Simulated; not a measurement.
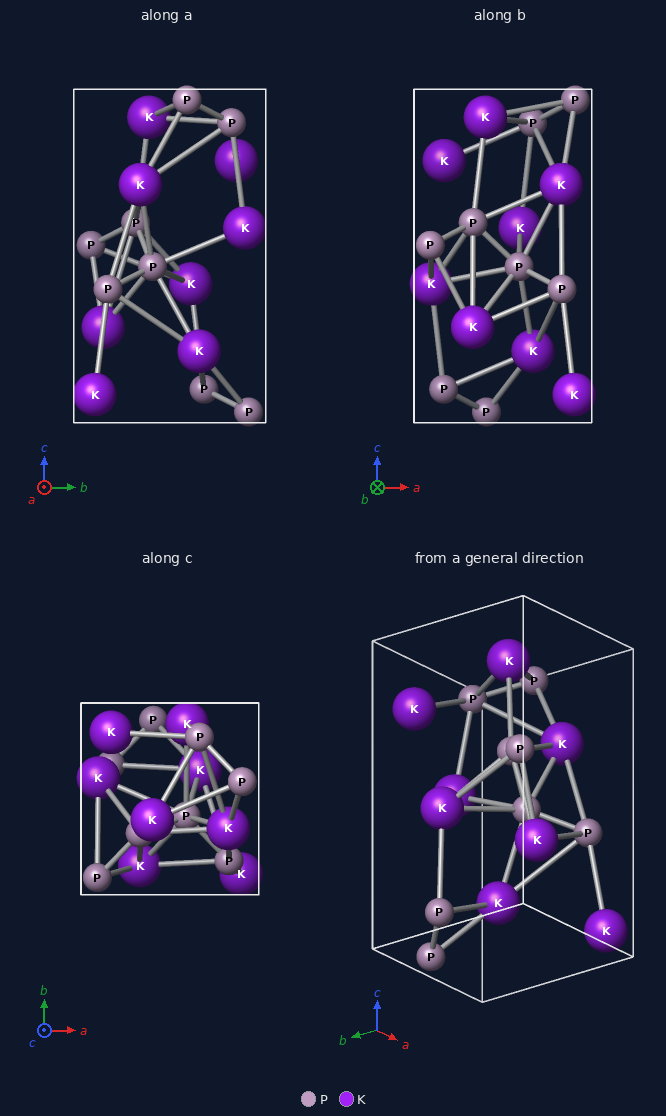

Figure: ball-and-stick view along the a axis, along the b axis, along the c axis and from a general direction. The conventional unit cell is outlined; an atom on or near a face, edge or corner is repeated at each equivalent position.

Lattice: a = 6.093 Å, b = 6.583 Å, c = 11.433 Å, α = 90.00°, β = 90.00°, γ = 90.00°.

Bonds shown: K–P up to 3.96 Å, P–P up to 2.48 Å (cut-off distances).

**Work out the formula from the picture.**

KP. The cell holds 8 K, 8 P, counting shared atoms by their share.

**Determine the space group.**

P2_12_12_1 (No. 19), with P on 4a, K on 4a, P on 4a and K on 4a.

The model is a structure as deposited in the Crystallography Open Database, scaled to 103.9 % of the listed volume; its atoms and cell weren't optimised. An electronic-structure calculation with the program was run on it.

Timing: the run behind this (16 atoms in its input) needed 5.1 min on one thread of Arm Neoverse V2, with a peak memory of 1.6 GiB. The host was shared with other jobs. The program was a development build.
